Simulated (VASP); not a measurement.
Optical-spectrum calculation of Bi₂O₃ (part 3 of 4)

Continued. System: Bi₂O₃ (P-3m1, 5 atoms in the cell). Method: Kohn-Sham DFT of a periodic cell, BEEF-vdW, VASP PAW PBE potentials, recommended, no spin polarisation (VASP 6.6.1); cutoff 520 eV, 8×8×5 k-mesh, Gaussian smearing of 0.05 eV. The structure derives from a Materials Project entry.

Geometry of the input (Å; fractional positions):
```
3.8535  0.0000  0.0000
-1.9268  3.3372  0.0000
0.0000  0.0000  5.9273
Bi 0.3333  0.6667  0.2435
Bi 0.6667  0.3333  0.7565
O  0.0000  0.0000  0.0000
O  0.3333  0.6667  0.6315
O  0.6667  0.3333  0.3685
```

### Parts of OUTCAR, continued
```
    42.66474     0.68976     0.68976     0.71347    -0.00000    -0.00000    -0.00000
    43.22612     0.73334     0.73334     0.75058    -0.00000     0.00000    -0.00000
    43.78750     0.81169     0.81169     0.74174    -0.00000     0.00000    -0.00000
    44.34887     0.67284     0.67284     0.62668    -0.00000     0.00000     0.00000
    44.91025     0.53104     0.53104     0.54822    -0.00000     0.00000    -0.00000
    45.47163     0.40887     0.40887     0.42442    -0.00000    -0.00000     0.00000
    46.03301     0.49189     0.49189     0.49544    -0.00000     0.00000     0.00000
    46.59439     0.57190     0.57190     0.58376    -0.00000     0.00000     0.00000
    47.15576     0.62591     0.62591     0.63343    -0.00000     0.00000     0.00000
    47.71714     0.65955     0.65955     0.66525    -0.00000     0.00000     0.00000
    48.27852     0.68405     0.68405     0.68886    -0.00000     0.00000    -0.00000
    48.83990     0.70343     0.70343     0.70770    -0.00000     0.00000    -0.00000
    49.40128     0.71950     0.71950     0.72340    -0.00000     0.00000    -0.00000
    49.96266     0.73324     0.73324     0.73686    -0.00000     0.00000    -0.00000
    50.52403     0.74526     0.74526     0.74865    -0.00000     0.00000    -0.00000
    51.08541     0.75594     0.75594     0.75915    -0.00000     0.00000    -0.00000
    51.64679     0.76555     0.76555     0.76860    -0.00000     0.00000    -0.00000
    52.20817     0.77429     0.77429     0.77720    -0.00000     0.00000    -0.00000
    52.76955     0.78229     0.78229     0.78509    -0.00000     0.00000    -0.00000
    53.33092     0.78968     0.78968     0.79237    -0.00000     0.00000    -0.00000
    53.89230     0.79653     0.79653     0.79912    -0.00000     0.00000    -0.00000
    54.45368     0.80292     0.80292     0.80542    -0.00000     0.00000    -0.00000
    55.01506     0.80890     0.80890     0.81132    -0.00000     0.00000    -0.00000
    55.57644     0.81452     0.81452     0.81686    -0.00000     0.00000    -0.00000

  frequency dependent IMAGINARY DIELECTRIC FUNCTION (independent particle, no local field effects) current-current
     E(ev)      X         Y         Z        XY        YZ        ZX
  --------------------------------------------------------------------------------------------------------------
     0.00000    52.66205    52.66205    50.96448     0.00000     0.00000    -0.00000
     0.56138     2.72842     2.72842     2.64398     0.00000     0.00000    -0.00000
     1.12276     1.54561     1.54561     1.50624     0.00000     0.00000    -0.00000
     1.68413     1.61995     1.61995     1.54808     0.00000     0.00000     0.00000
     2.24551     2.24068     2.24068     2.82963     0.00000     0.00000    -0.00000
     2.80689     5.01501     5.01501     5.36022     0.00000    -0.00000    -0.00000
     3.36827     9.94876     9.94876     7.37055     0.00000     0.00000    -0.00000
     3.92965     9.69880     9.69880     6.45523     0.00000     0.00000     0.00000
     4.49103    10.26248    10.26248     8.74331     0.00000     0.00000     0.00000
     5.05240     7.99694     7.99694     8.67557     0.00000     0.00000     0.00000
     5.61378     8.76452     8.76452     7.36616     0.00000     0.00000     0.00000
     6.17516     9.17883     9.17883     9.14264     0.00000     0.00000     0.00000
     6.73654     8.95971     8.95971     8.38984     0.00000    -0.00000     0.00000
     7.29792     7.04549     7.04549     6.18141     0.00000     0.00000    -0.00000
     7.85929     4.22546     4.22546     6.33257     0.00000    -0.00000    -0.00000
     8.42067     2.88218     2.88218     4.52589     0.00000    -0.00000    -0.00000
     8.98205     2.36564     2.36564     2.28649     0.00000    -0.00000    -0.00000
     9.54343     2.33785     2.33785     2.35132     0.00000     0.00000    -0.00000
    10.10481     1.45013     1.45013     2.25965     0.00000    -0.00000     0.00000
    10.66618     1.38452     1.38452     1.49999     0.00000     0.00000     0.00000
    11.22756     1.41761     1.41761     1.23994     0.00000     0.00000     0.00000
    11.78894     1.31424     1.31424     1.58788     0.00000    -0.00000     0.00000
    12.35032     1.37990     1.37990     2.02594     0.00000     0.00000    -0.00000
    12.91170     2.29090     2.29090     2.36689     0.00000     0.00000     0.00000
    13.47308     2.16912     2.16912     2.37014     0.00000     0.00000    -0.00000
    14.03445     2.08013     2.08013     2.21095     0.00000    -0.00000    -0.00000
    14.59583     1.81775     1.81775     1.91734     0.00000     0.00000    -0.00000
    15.15721     2.10082     2.10082     1.61231     0.00000    -0.00000     0.00000
    15.71859     1.73933     1.73933     1.54020     0.00000    -0.00000    -0.00000
    16.27997     1.47709     1.47709     1.37836     0.00000    -0.00000    -0.00000
    16.84134     1.30800     1.30800     1.06032     0.00000     0.00000     0.00000
    17.40272     1.04241     1.04241     0.79276     0.00000     0.00000     0.00000
    17.96410     0.94497     0.94497     0.75419     0.00000    -0.00000    -0.00000
    18.52548     0.84005     0.84005     0.67898     0.00000    -0.00000    -0.00000
    19.08686     0.75752     0.75752     0.65065     0.00000     0.00000    -0.00000
    19.64824     0.57173     0.57173     0.45513     0.00000     0.00000     0.00000
    20.20961     0.58764     0.58764     0.56323     0.00000    -0.00000    -0.00000
    20.77099     0.46575     0.46575     0.45413     0.00000     0.00000    -0.00000
    21.33237     0.43486     0.43486     0.49508     0.00000     0.00000     0.00000
    21.89375     0.37614     0.37614     0.32121     0.00000     0.00000     0.00000
    22.45513     0.35889     0.35889     0.27976     0.00000     0.00000     0.00000
    23.01650     0.32106     0.32106     0.27134     0.00000     0.00000    -0.00000
    23.57788     0.26092     0.26092     0.23219     0.00000     0.00000    -0.00000
    24.13926     0.20285     0.20285     0.19029     0.00000    -0.00000    -0.00000
    24.70064     0.20472     0.20472     0.19462     0.00000     0.00000    -0.00000
    25.26202     0.30471     0.30471     0.29064     0.00000    -0.00000    -0.00000
    25.82339     0.34526     0.34526     0.33706     0.00000     0.00000    -0.00000
    26.38477     0.33204     0.33204     0.37155     0.00000     0.00000    -0.00000
    26.94615     0.33027     0.33027     0.34695     0.00000     0.00000     0.00000
    27.50753     0.53851     0.53851     0.53606     0.00000    -0.00000     0.00000
    28.06891     0.47169     0.47169     0.53596     0.00000     0.00000     0.00000
    28.63029     0.58370     0.58370     0.58768     0.00000     0.00000     0.00000
    29.19166     0.55848     0.55848     0.51760     0.00000     0.00000     0.00000
    29.75304     0.09369     0.09369     0.09310     0.00000    -0.00000    -0.00000
    30.31442     0.03605     0.03605     0.03138     0.00000    -0.00000    -0.00000
    30.87580     0.03936     0.03936     0.03020     0.00000    -0.00000    -0.00000
    31.43718     0.09862     0.09862     0.06411     0.00000     0.00000    -0.00000
    31.99855     0.10431     0.10431     0.07425     0.00000     0.00000    -0.00000
    32.55993     0.05786     0.05786     0.04253     0.00000    -0.00000     0.00000
    33.12131     0.08105     0.08105     0.05991     0.00000     0.00000     0.00000
    33.68269     0.10028     0.10028     0.05389     0.00000     0.00000     0.00000
    34.24407     0.12546     0.12546     0.07633     0.00000     0.00000     0.00000
    34.80545     0.11275     0.11275     0.07836     0.00000    -0.00000    -0.00000
    35.36682     0.11056     0.11056     0.09189     0.00000     0.00000     0.00000
    35.92820     0.14035     0.14035     0.15851     0.00000    -0.00000    -0.00000
    36.48958     0.13625     0.13625     0.19558     0.00000     0.00000    -0.00000
    37.05096     0.12496     0.12496     0.21678     0.00000     0.00000    -0.00000
    37.61234     0.17695     0.17695     0.33601     0.00000    -0.00000     0.00000
    38.17371     0.29929     0.29929     0.25183     0.00000    -0.00000     0.00000
    38.73509     0.26177     0.26177     0.21425     0.00000     0.00000     0.00000
    39.29647     0.31568     0.31568     0.23120     0.00000     0.00000    -0.00000
    39.85785     0.28796     0.28796     0.20447     0.00000     0.00000     0.00000
    40.41923     0.24590     0.24590     0.21582     0.00000    -0.00000    -0.00000
    40.98060     0.28711     0.28711     0.26545     0.00000     0.00000     0.00000
    41.54198     0.25149     0.25149     0.29487     0.00000     0.00000     0.00000
    42.10336     0.23423     0.23423     0.28061     0.00000     0.00000     0.00000
    42.66474     0.24117     0.24117     0.24865     0.00000     0.00000    -0.00000
    43.22612     0.19751     0.19751     0.24581     0.00000     0.00000    -0.00000
    43.78750     0.26709     0.26709     0.26432     0.00000    -0.00000    -0.00000
    44.34887     0.36271     0.36271     0.35124     0.00000    -0.00000    -0.00000
    44.91025     0.29841     0.29841     0.26835     0.00000    -0.00000    -0.00000
    45.47163     0.26996     0.26996     0.25771     0.00000    -0.00000     0.00000
    46.03301     0.04810     0.04810     0.04192     0.00000     0.00000     0.00000
    46.59439     0.02160     0.02160     0.01292     0.00000    -0.00000    -0.00000
    47.15576     0.00577     0.00577     0.00527     0.00000    -0.00000     0.00000
    47.71714     0.00358     0.00358     0.00339     0.00000    -0.00000     0.00000
    48.27852     0.00253     0.00253     0.00243     0.00000    -0.00000     0.00000
    48.83990     0.00191     0.00191     0.00185     0.00000    -0.00000     0.00000
    49.40128     0.00150     0.00150     0.00146     0.00000    -0.00000     0.00000
    49.96266     0.00121     0.00121     0.00118     0.00000    -0.00000     0.00000
    50.52403     0.00100     0.00100     0.00098     0.00000    -0.00000     0.00000
    51.08541     0.00085     0.00085     0.00083     0.00000    -0.00000     0.00000
    51.64679     0.00072     0.00072     0.00071     0.00000    -0.00000     0.00000
    52.20817     0.00062     0.00062     0.00061     0.00000    -0.00000     0.00000
    52.76955     0.00054     0.00054     0.00053     0.00000    -0.00000     0.00000
    53.33092     0.00048     0.00048     0.00047     0.00000    -0.00000     0.00000
    53.89230     0.00042     0.00042     0.00042     0.00000    -0.00000     0.00000
    54.45368     0.00038     0.00038     0.00037     0.00000    -0.00000     0.00000
    55.01506     0.00034     0.00034     0.00033     0.00000    -0.00000     0.00000
    55.57644     0.00030     0.00030     0.00030     0.00000    -0.00000     0.00000

  frequency dependent      REAL DIELECTRIC FUNCTION (independent particle, no local field effects) current-current
     E(ev)        X           Y           Z          XY          YZ          ZX
  --------------------------------------------------------------------------------------------------------------
     0.00000     8.37427     8.37427     8.13600     0.00000     0.00000    -0.00000
     0.56138     8.50443     8.50443     8.26653     0.00000     0.00000    -0.00000
     1.12276     8.95707     8.95707     8.72421     0.00000     0.00000    -0.00000
     1.68413    10.12331    10.12331     9.91313     0.00000     0.00000    -0.00000
     2.24551    11.49359    11.49359    10.82915     0.00000     0.00000     0.00000
     2.80689    12.91640    12.91640    10.94107     0.00000    -0.00000     0.00000
     3.36827    10.07021    10.07021     8.03547     0.00000     0.00000     0.00000
     3.92965     6.88338     6.88338     6.56672     0.00000    -0.00000    -0.00000
     4.49103     4.14084     4.14084     6.95954     0.00000     0.00000    -0.00000
     5.05240     3.42379     3.42379     3.14731     0.00000    -0.00000    -0.00000
     5.61378     3.11838     3.11838     4.07888     0.00000     0.00000     0.00000
     6.17516     1.08206     1.08206     2.65275     0.00000     0.00000     0.00000
     6.73654    -1.95856    -1.95856     0.43356    -0.00000     0.00000     0.00000
     7.29792    -2.74998    -2.74998    -2.07510    -0.00000    -0.00000    -0.00000
     7.85929    -2.63230    -2.63230    -1.58878    -0.00000    -0.00000    -0.00000
     8.42067    -2.08586    -2.08586    -3.10787    -0.00000    -0.00000    -0.00000
     8.98205    -1.60510    -1.60510    -1.96107    -0.00000    -0.00000    -0.00000
     9.54343    -1.04805    -1.04805    -1.05042    -0.00000    -0.00000     0.00000
    10.10481    -0.87897    -0.87897    -0.86475    -0.00000     0.00000     0.00000
    10.66618    -0.35755    -0.35755    -0.62186    -0.00000    -0.00000    -0.00000
    11.22756    -0.11015    -0.11015     0.01479    -0.00000     0.00000    -0.00000
    11.78894     0.54028     0.54028     0.51815    -0.00000     0.00000    -0.00000
    12.35032     0.81315     0.81315     0.91591    -0.00000     0.00000    -0.00000
    12.91170     0.71213     0.71213     0.07393    -0.00000    -0.00000    -0.00000
    13.47308     0.30201     0.30201    -0.08703    -0.00000    -0.00000    -0.00000
    14.03445    -0.14311    -0.14311    -0.20120    -0.00000     0.00000     0.00000
    14.59583     0.19459     0.19459    -0.19096    -0.00000    -0.00000     0.00000
    15.15721     0.07400     0.07400    -0.42298    -0.00000    -0.00000     0.00000
    15.71859    -0.35831    -0.35831    -0.56926    -0.00000     0.00000     0.00000
    16.27997    -0.28915    -0.28915    -0.46932    -0.00000    -0.00000     0.00000
    16.84134    -0.32399    -0.32399    -0.49127    -0.00000    -0.00000     0.00000
    17.40272    -0.42986    -0.42986    -0.48287    -0.00000    -0.00000    -0.00000
    17.96410    -0.32984    -0.32984    -0.15685    -0.00000    -0.00000    -0.00000
    18.52548    -0.19621    -0.19621    -0.19894    -0.00000     0.00000     0.00000
    19.08686    -0.24227    -0.24227    -0.12839    -0.00000     0.00000    -0.00000
    19.64824    -0.09447    -0.09447     0.02859    -0.00000     0.00000     0.00000
    20.20961     0.02535     0.02535     0.01605    -0.00000    -0.00000     0.00000
    20.77099     0.04410     0.04410     0.03326    -0.00000     0.00000     0.00000
    21.33237     0.08260     0.08260     0.12041    -0.00000    -0.00000    -0.00000
    21.89375     0.15955     0.15955     0.14996    -0.00000    -0.00000     0.00000
    22.45513     0.17915     0.17915     0.21270    -0.00000     0.00000    -0.00000
    23.01650     0.24131     0.24131     0.26863    -0.00000    -0.00000    -0.00000
    23.57788     0.30338     0.30338     0.33476    -0.00000    -0.00000    -0.00000
    24.13926     0.40311     0.40311     0.41806    -0.00000    -0.00000     0.00000
    24.70064     0.50591     0.50591     0.54718    -0.00000    -0.00000    -0.00000
    25.26202     0.59794     0.59794     0.62809    -0.00000    -0.00000    -0.00000
    25.82339     0.53565     0.53565     0.59060    -0.00000     0.00000     0.00000
    26.38477     0.54655     0.54655     0.57053    -0.00000     0.00000     0.00000
    26.94615     0.65135     0.65135     0.70517    -0.00000    -0.00000     0.00000
    27.50753     0.66247     0.66247     0.68532    -0.00000     0.00000     0.00000
    28.06891     0.52618     0.52618     0.45980    -0.00000    -0.00000     0.00000
    28.63029     0.55230     0.55230     0.51115    -0.00000    -0.00000    -0.00000
    29.19166     0.24089     0.24089     0.17644    -0.00000     0.00000    -0.00000
    29.75304     0.14652     0.14652     0.14225    -0.00000    -0.00000     0.00000
    30.31442     0.39003     0.39003     0.37908    -0.00000    -0.00000     0.00000
    30.87580     0.51430     0.51430     0.49938    -0.00000    -0.00000    -0.00000
    31.43718     0.58175     0.58175     0.56675    -0.00000    -0.00000     0.00000
    31.99855     0.61599     0.61599     0.60374    -0.00000    -0.00000    -0.00000
    32.55993     0.57948     0.57948     0.60715    -0.00000    -0.00000     0.00000
    33.12131     0.67759     0.67759     0.66325    -0.00000    -0.00000     0.00000
    33.68269     0.71890     0.71890     0.71694    -0.00000    -0.00000     0.00000
    34.24407     0.71125     0.71125     0.73741    -0.00000    -0.00000     0.00000
    34.80545     0.73147     0.73147     0.79071    -0.00000    -0.00000    -0.00000
    35.36682     0.70677     0.70677     0.79092    -0.00000    -0.00000    -0.00000
    35.92820     0.75812     0.75812     0.83082    -0.00000    -0.00000    -0.00000
    36.48958     0.79628     0.79628     0.83954    -0.00000     0.00000    -0.00000
    37.05096     0.86216     0.86216     0.94755    -0.00000    -0.00000     0.00000
    37.61234     0.88543     0.88543     0.75686    -0.00000    -0.00000     0.00000
    38.17371     0.78808     0.78808     0.67832    -0.00000     0.00000    -0.00000
    38.73509     0.78429     0.78429     0.76061    -0.00000     0.00000    -0.00000
    39.29647     0.78304     0.78304     0.76105    -0.00000     0.00000     0.00000
    39.85785     0.77715     0.77715     0.76583    -0.00000    -0.00000    -0.00000
    40.41923     0.75734     0.75734     0.83254    -0.00000    -0.00000     0.00000
    40.98060     0.69149     0.69149     0.77436    -0.00000     0.00000    -0.00000
    41.54198     0.73817     0.73817     0.78312    -0.00000     0.00000    -0.00000
    42.10336     0.69650     0.69650     0.67521    -0.00000    -0.00000    -0.00000
    42.66474     0.68864     0.68864     0.71233    -0.00000    -0.00000    -0.00000
    43.22612     0.73246     0.73246     0.74947    -0.00000    -0.00000    -0.00000
    43.78750     0.81050     0.81050     0.74057    -0.00000    -0.00000    -0.00000
    44.34887     0.67121     0.67121     0.62510    -0.00000    -0.00000     0.00000
    44.91025     0.52973     0.52973     0.54705    -0.00000    -0.00000    -0.00000
    45.47163     0.40768     0.40768     0.42329    -0.00000    -0.00000     0.00000
    46.03301     0.49172     0.49172     0.49529    -0.00000    -0.00000     0.00000
    46.59439     0.57183     0.57183     0.58373    -0.00000    -0.00000     0.00000
    47.15576     0.62591     0.62591     0.63344    -0.00000    -0.00000     0.00000
    47.71714     0.65957     0.65957     0.66526    -0.00000    -0.00000     0.00000
    48.27852     0.68406     0.68406     0.68888    -0.00000    -0.00000     0.00000
    48.83990     0.70344     0.70344     0.70772    -0.00000    -0.00000    -0.00000
    49.40128     0.71952     0.71952     0.72341    -0.00000    -0.00000    -0.00000
    49.96266     0.73326     0.73326     0.73688    -0.00000    -0.00000    -0.00000
    50.52403     0.74528     0.74528     0.74867    -0.00000    -0.00000    -0.00000
    51.08541     0.75596     0.75596     0.75917    -0.00000    -0.00000    -0.00000
    51.64679     0.76557     0.76557     0.76862    -0.00000    -0.00000    -0.00000
    52.20817     0.77431     0.77431     0.77722    -0.00000    -0.00000    -0.00000
    52.76955     0.78231     0.78231     0.78511    -0.00000    -0.00000    -0.00000
    53.33092     0.78970     0.78970     0.79239    -0.00000    -0.00000    -0.00000
    53.89230     0.79655     0.79655     0.79914    -0.00000    -0.00000    -0.00000
    54.45368     0.80294     0.80294     0.80544    -0.00000    -0.00000    -0.00000
    55.01506     0.80892     0.80892     0.81134    -0.00000    -0.00000    -0.00000
    55.57644     0.81454     0.81454     0.81688    -0.00000    -0.00000    -0.00000
```

### CONTCAR
```
Bi O
   1.00000000000000
     3.8535231699999999    0.0000000000000000    0.0000000000000000
    -1.9267615849999991    3.3372489592919403    0.0000000000000000
     0.0000000000000000    0.0000000000000000    5.9272598600000004
  Bi              O
     2     3
Direct
     0.3333333332999970    0.6666666667000030    0.2435176500000011
     0.6666666667000030    0.3333333332999970    0.7564823499999989
     0.0000000000000000    0.0000000000000000    0.0000000000000000
     0.3333333332999970    0.6666666667000030    0.6315187100000017
     0.6666666667000030    0.3333333332999970    0.3684812899999983

  0.00000000E+00  0.00000000E+00  0.00000000E+00
  0.00000000E+00  0.00000000E+00  0.00000000E+00
  0.00000000E+00  0.00000000E+00  0.00000000E+00
  0.00000000E+00  0.00000000E+00  0.00000000E+00
  0.00000000E+00  0.00000000E+00  0.00000000E+00
```

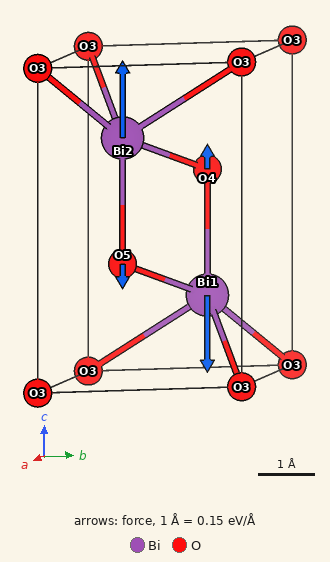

Figure 1. Forces on the atoms as blue arrows (ball-and-stick view of the cell of the calculation, seen slightly off an axis; atoms are numbered from 1 in the order of the input). The largest act on Bi1, Bi2 (0.21 eV/Å); O4, O5 (0.07 eV/Å). The geometry is not a stationary point of this energy.

Time and hardware: the VASP run behind this (5 atoms in its input) took 3.6 min of wall time on one MPI rank of Intel Xeon Platinum 8488C (Sapphire Rapids). The host was shared, so the time is rough.
